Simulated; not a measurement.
Al₈Si (slab)

The calculation's input:

```
crystal:
  lattice:
    - [2.8143536329, 0.0, 0.0]
    - [-1.4071768165, 2.4373017414, 0.0]
    - [0.0, 0.0, 31.7377649906]
  atoms:
    - { symbol: Al, position: [0.3333333333, 0.6666666667, 0.1260328193] }
    - { symbol: Al, position: [0.0, 0.0, 0.1988768783] }
    - { symbol: Al, position: [0.6666666667, 0.3333333333, 0.2717209373] }
    - { symbol: Al, position: [0.0, 0.0, 0.3445649962] }
    - { symbol: Al, position: [0.3333333333, 0.6666666667, 0.4167133939] }
    - { symbol: Al, position: [0.0, 0.0, 0.4899430426] }
    - { symbol: Al, position: [0.6666666667, 0.3333333333, 0.5631201551] }
    - { symbol: Al, position: [0.0, 0.0, 0.6376556445] }
    - { symbol: Si, position: [0.3333333333, 0.1666666667, 0.713341405] }
basis:
  ecutwfc: 420
kpoints:
  mp_grid: { grid: [12, 12, 1] }
hamiltonian:
  xc: lda
  pseudopotentials: { kind: paw, paw: { folder: soft_1 } }
scf:
  occupations: { method: gaussian, width: 0.1 }
output:
  forces: true
  eigenvalues: true
  write_density: true
  write_potential: true
  elf: true
  volumetric_format: npy
relax:
  adjacent_minimum: "off"
  f_tol: 0.025
  max_steps: 16
  constraints: [{ sites: [0, 1, 2, 3, 4, 5, 6, 7] }, { sites: [8], fix: xy }]
efield:
  axis: 3
  dipole_correction: true
  ramp_width: 0.04
```

Run with:

```sh
dft run input.yaml --threads 1 --pin off --max-ram 3072MiB --backend cpu --events-out ev --progress --plain --runs-dir out
```

A point of a scan over the structure, not its minimum; PAW files of the earlier set (soft_1).

The calculation used an electronic-structure code, DFT LDA, scalar-relativistic, plane waves, PAW.

In a PAW calculation such maps are meaningful between the atoms, not at the nuclei.

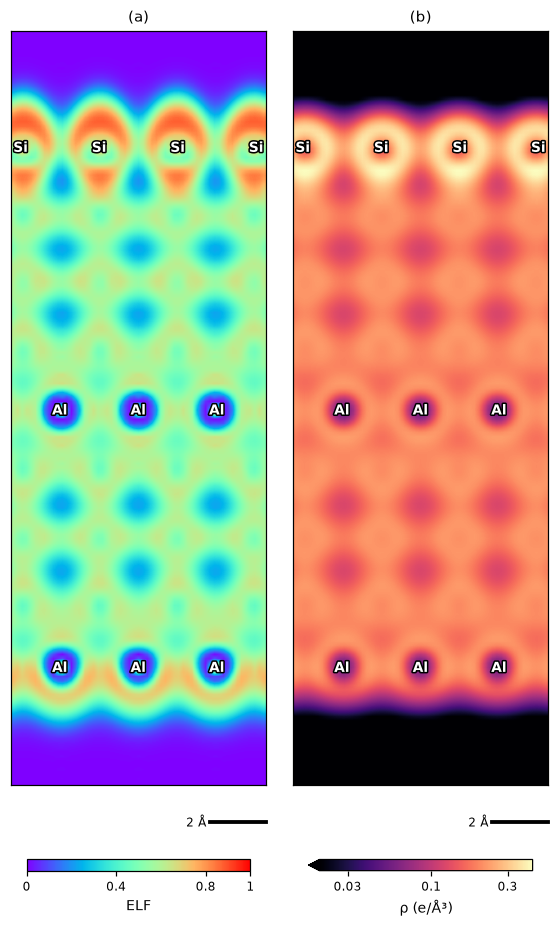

Figure 1. (a) electron localisation function; (b) valence pseudo-density on the (100) plane of the calculation cell, a cut from vacuum to vacuum.

What do the fields say about this system?

- The plane passes through Al and Si nuclei.
- Atoms just off the plane (Al, 0.8 Å away) can leave unmarked features too.
- Al–Al (2.81 Å): the density is about 0.21 e/Å³ at the midpoint; the ELF peaks at about 0.70 between the atoms.
- The density dies away to nearly zero in the vacuum.
- The ELF also peaks beside Si, away from the bonds: lone-pair regions.

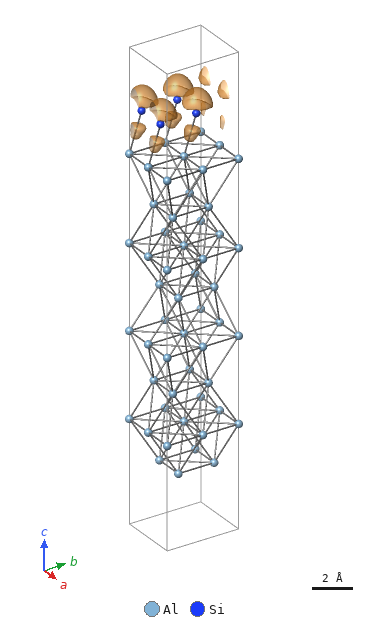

Figure 2. Isosurface of the electron localisation function at 0.8 (orange), seen slightly off an axis. Only the valence region is drawn (cores and ρ < 0.01 e/Å³ removed). Sticks mark near contacts.

Where are the electrons localised?

The ELF exceeds this value in one region between bonded Al–Si atoms and one lobe on Si, pointing away from the bonds (lone pairs), counted in one cell of 9 atoms. Counts are for one cell; the picture repeats the cell along the surface. Along the contacts the grid gives the following. Al–Si (2.54 Å): the ELF peaks at about 0.85 between the atoms.

Does the calculation give a band gap?

It has no gap at the Fermi level at this level of theory.

The LDA relaxation behind this (9 atoms in its input) needed 47 s of wall time on one thread of AMD EPYC 7R43 (Zen 3), with a peak memory of 0.53 GiB. The host was shared with other jobs. The program was a development build.
